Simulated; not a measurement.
**NbN: phonon calculation**

System: NbN (Fm-3m, 2 atoms in the cell).
Method: DFT PBE, scalar-relativistic, plane waves, PAW, no spin polarisation.

The structure derives from an entry of the Crystallography Open Database. It belongs to a series of runs on one base structure; here: zone-centre phonons at 1 GPa. Figures and captions count atoms from 1; the log counts them from 0 in places.

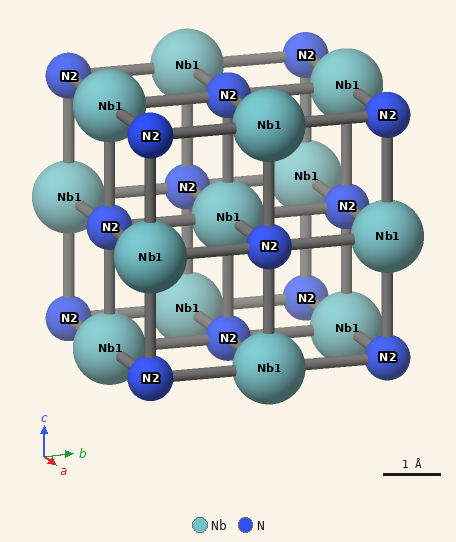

*The structure as given in the input (ball-and-stick view of the cell 4 times as large as that of the calculation, set on its symmetry axes, seen slightly off an axis; atoms are numbered from 1 in the order of the input).*

Near neighbours in the crystal (not all of them lie inside the picture): Nb has 6 N at 2.21 Å; N has 6 Nb at 2.21 Å.

The input:
```yaml
crystal:
  lattice:
    - [0.0, 2.2092291091, 2.2092291091]
    - [2.2092291091, 0.0, 2.2092291091]
    - [2.2092291091, 2.2092291091, 0.0]
  atoms:
    - { symbol: Nb, position: [0.5, 0.5, 0.5] }
    - { symbol: "N", position: [0.0, 0.0, 0.0] }
basis:
  ecutwfc: 420
kpoints:
  mp_grid: { grid: [16, 16, 16] }
hamiltonian:
  xc: pbe
scf:
  occupations: { method: fermi_dirac, width: 0.15 }
output:
  eigenvalues: true
phonons:
  method: dfpt
  eigenvectors: true
```

Run on 1 thread of AMD EPYC (Zen 5), 32 GiB of memory available, shared host.

Command:
```bash
dft run input.yaml --threads 1 --pin off --max-ram 3072MiB --backend cpu --events-out ev --progress --plain --runs-dir out
```

Output:
```
Engine: dft, x86_64-unknown-linux-gnu
Pseudopotentials: kind: paw
Pseudopotential: Nb, paw, valence charge 13, recommended cutoff 420 eV (normal), Nb.paw
Pseudopotential: N, paw, valence charge 5, recommended cutoff 420 eV (normal), N.paw
Functional definition: PBE
  parameter kappa = 0.804
  parameter beta = 0.06672455060314922
  exchange = pbe_x(kappa = kappa, mu = beta*pi^2/3)
  correlation = pbe_c(beta = beta)
Crystal: 2 atoms, lattice volume = 21.565 Å³
Basis set: ecut = 420 eV, 411 PW (Γ), exchange–correlation on 48×48×48 points (8 copies of the dense FFT grid, shifted against one another)
Bands: 13, of which v1, the nominal top of the filled ones, is band 9 counted from 1 (8 counted from 0)
Symmetry: 48 space group operations
k-points: 349 of 4096 (irreducible under 8 space group operations, time reversal used)
Non-local potential: Nb, projectors of the file, l = 0: 3, l = 1: 2, l = 2: 2, l = 3: 1
Non-local potential: N, projectors of the file, l = 0: 2, l = 1: 2, l = 2: 1
PAW form: soft (Blöchl's): semilocal exchange-correlation on the pseudo side does not see the compensation charge
PAW one-centre angular grid: Nb, 590 points (default); XC on 64 Gauss nodes
PAW one-centre angular grid: N, 110 points (default); XC on 64 Gauss nodes
Initial density: superposition of atomic densities (neutral atoms: chi_scale 0, normalization atom), corrected by the library's trained network
Initial wavefunctions: pseudopotential atomic-orbital guess
Functional: x = pbe(κ = 0.804, μ = 0.2195149727645171), c = pbe(β = 0.06672455060314922)
SCF iter   1: F=—  HF=-4938.246224 eV  |F-HF|=—  |Δ(HF+E_count)|=         —  Δρ=1.88e-3  dr2=2.72e-4  ethr=1.77e-3  ⟨swp⟩=5.1  Hψ=51869  notcnv=0  defer=26
automatic band count: the SCF goes on with 17 bands, as 13 were too few: the levels above may hold too much charge
preconditioner: auto → none  [metal: Δε(μ)=0.020 eV  Ē_g=14.836 eV  σ=0.150 eV  W_gap=0.03  n_scr=8 (ndim 8)  ℏωp=25.3 eV  f_vac=0.000  D(μ)=1.00/eV (n_scr^D=14)  sad-step TF]
SCF iter   2: F=—  HF=-4938.246307 eV  |F-HF|=—  |Δ(HF+E_count)|=   8.25e-5  Δρ=1.07e-3  dr2=9.55e-5  ethr=1.51e-6  ⟨swp⟩=2.2  Hψ=11303  notcnv=0  defer=26
SCF iter   3: F=—  HF=-4938.246409 eV  |F-HF|=—  |Δ(HF+E_count)|=   1.02e-4  Δρ=1.78e-4  dr2=4.95e-6  ethr=5.30e-7  ⟨swp⟩=2.3  Hψ=7188  notcnv=0  defer=26
SCF iter   4: F=—  HF=-4938.246409 eV  |F-HF|=—  |Δ(HF+E_count)|=   2.32e-7  Δρ=5.59e-5  dr2=3.49e-7  ethr=2.75e-8  ⟨swp⟩=1.5  Hψ=6801  notcnv=0  defer=26
SCF iter   5: F=—  HF=-4938.246409 eV  |F-HF|=—  |Δ(HF+E_count)|=   5.84e-8  Δρ=7.08e-6  dr2=5.55e-9  ethr=1.94e-9  ⟨swp⟩=2.3  Hψ=8572  notcnv=0  defer=26
SCF iter   6: F=—  HF=-4938.246409 eV  |F-HF|=—  |Δ(HF+E_count)|=   1.21e-9  Δρ=2.47e-6  dr2=7.19e-10  ethr=3.08e-11  ⟨swp⟩=1.3  Hψ=6246  notcnv=0  defer=26
SCF iter   7: F=—  HF=-4938.246409 eV  |F-HF|=—  |Δ(HF+E_count)|=  1.93e-10  Δρ=6.32e-7  dr2=4.13e-11  ethr=3.99e-12  ⟨swp⟩=2.0  Hψ=8649  notcnv=0  defer=26
SCF iter   8: F=-4938.246409 eV  HF=-4938.246409 eV  |F-HF|=1.82e-12  |Δ(HF+E_count)|=  9.09e-12  Δρ=1.64e-8  dr2=1.64e-14  ethr=1.00e-12  ⟨swp⟩=7.0  Hψ=22253  notcnv=0
SCF 1 converged in 8 iterations: F = -4938.246409 eV  dr2 = 1.64e-14
  greatest PAW one-centre occupation: 0.998 electrons in one spin orbital (limit 2), on the Nb atom at site 0 (counted from 0), in its partial waves of l = 0
```

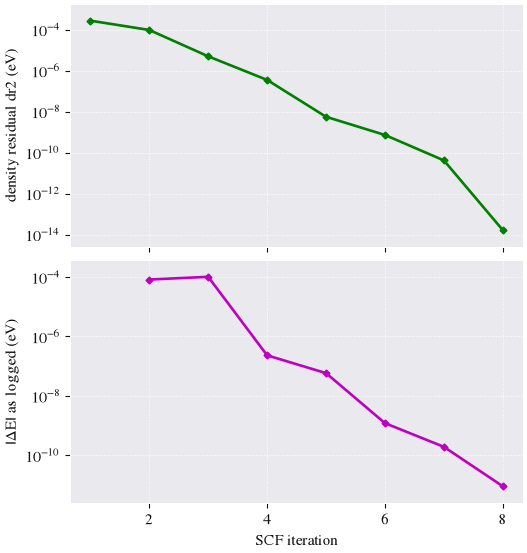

*Convergence of the self-consistent field: density residual dr2 and size of the energy change against the SCF iteration.*

The residual falls at every step.

```
DFPT response loops at Γ: preconditioner auto → Kerker (q_TF=auto, 2.647 Å⁻¹) (partly filled bands, converged f_vac=0.000); β = 1.00, the filter's whole step (`scf.mixing.beta` (0.50) is not read by the response loops under this deck's `scf.mixing.preconditioner`; to damp them name `kerker` or `kerker_dos`, under which they read `scf.mixing.beta`, and type it under 1.00, their step now; both keys bind the ground state too); Broyden in place of MSR1
SCF converged after 8 iterations
Free energy (F): -4938.246409 eV
Harris-Foulkes:  -4938.246409 eV  (|F-HF|=1.82e-12)
Internal energy: -4938.173269 eV  (E = F + TS)
E sigma→0 (E₀):  -4938.209839 eV
Entropy (-TS):   -0.073140 eV (-36.570 meV/atom)
Fermi energy:    20.205197 eV
--- Per-component energies (eV) ---
  E_band       = -16.073285
  E_kinetic    = 527.707671
  E_local      = -734.249490  (includes V_loc(G=0)·N_el)
  E_nonlocal   = 163.767642
  E_hartree    = 221.811088
  E_xc         = -236.984593
  E_vxc        = -291.282447  (∫ρ·V_xc dr)
  E_paw        = -3200.014572  (= ΣΔE_a)
  E_vpaw       = -125.638924  (= ΣTr[D̂ρ^β])
  E_aug_tail   = 0.000087  (compensation charges beyond the density's cutoff)
  E_ewald      = -1680.211101
  E_smearing   = -0.073140  (= −TS)
  E_closure    = 0.000000  (closes the sum)
  Σ components = -4938.246409   (vs F -4938.246409, Δ=0.00e0)
--- Band table (eV; the first three rows and the last of 349) ---
  k-point 0: bands = ["-36.1691", "-11.8515", "-11.8515", "-11.8515", "2.7082", "16.9244", "16.9244", "16.9244", "18.2543", "18.2543", "18.2543", "20.0814", "20.0814", "23.2894", "29.5975", "42.5928", "42.5928"]
  k-point 1: bands = ["-36.1643", "-11.8927", "-11.8549", "-11.8549", "2.7910", "16.4549", "16.5668", "16.5668", "18.4003", "18.4003", "18.5067", "20.4779", "20.4779", "23.5258", "29.8492", "41.6979", "42.1225"]
  k-point 2: bands = ["-36.1507", "-12.0081", "-11.8645", "-11.8645", "3.0288", "15.5300", "15.8625", "15.8625", "18.7213", "18.7213", "18.8879", "21.4042", "21.4042", "24.1414", "30.5361", "40.0843", "40.8578"]
  k-point 348: bands = ["-36.0012", "-12.4272", "-12.4272", "-12.2098", "4.0311", "13.6293", "14.2557", "14.2557", "20.1140", "20.1140", "22.9473", "23.5434", "24.6834", "31.7573", "31.8987", "31.8987", "35.9793"]
--- Phonons (Γ-DFPT): 2 representative perturbations + reference, on 349 of 4096 k-points (Σ response iterations 6) ---
  k mesh reduced under 8 symmetry operations, with k and −k counted as one. Each operation leaves every solved perturbation unchanged. A smaller set is not used because it would not reduce the number of displacements times k-points to solve
  ASR residual: 9.867e-4 → 0.000e0 eV/Å²; symmetrization residual: 2.168e-6 eV/Å²
  ASR residual per site (eV/Å²): 9.87e-4 1.43e-4
  Γ frequencies (cm⁻¹): 0.00 0.00 0.00 379.98 379.98 379.98
  non-analytic LO–TO correction: not included (Born effective charges unavailable; polar crystals: no LO–TO splitting at Γ)
```

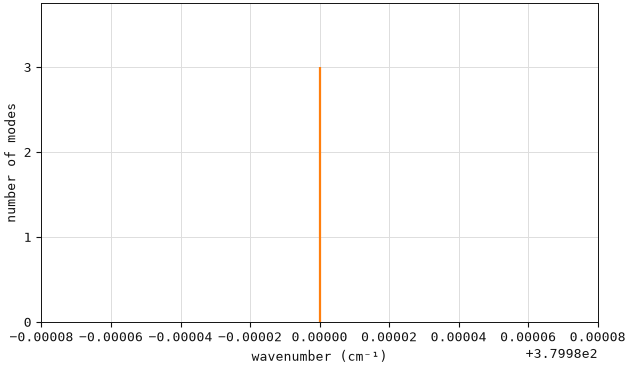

*Optical phonons at the zone centre (no LO–TO term); neighbouring modes closer than 3 cm⁻¹ are counted in one stick.*

3 modes from 380 to 380 cm⁻¹, none imaginary.

Key numbers:

```csv
quantity,value
outcome,converged
space group (tolerance 0.01 Å),Fm-3m (225)
electrons treated,18
free energy,−4938.2464 eV
Fermi energy,20.205 eV
gap on the k-point mesh,none (metallic)
wall time,11 s
peak memory,0.64 GiB
```

Remarks:

Results for this metal are sensitive to the k-point mesh.
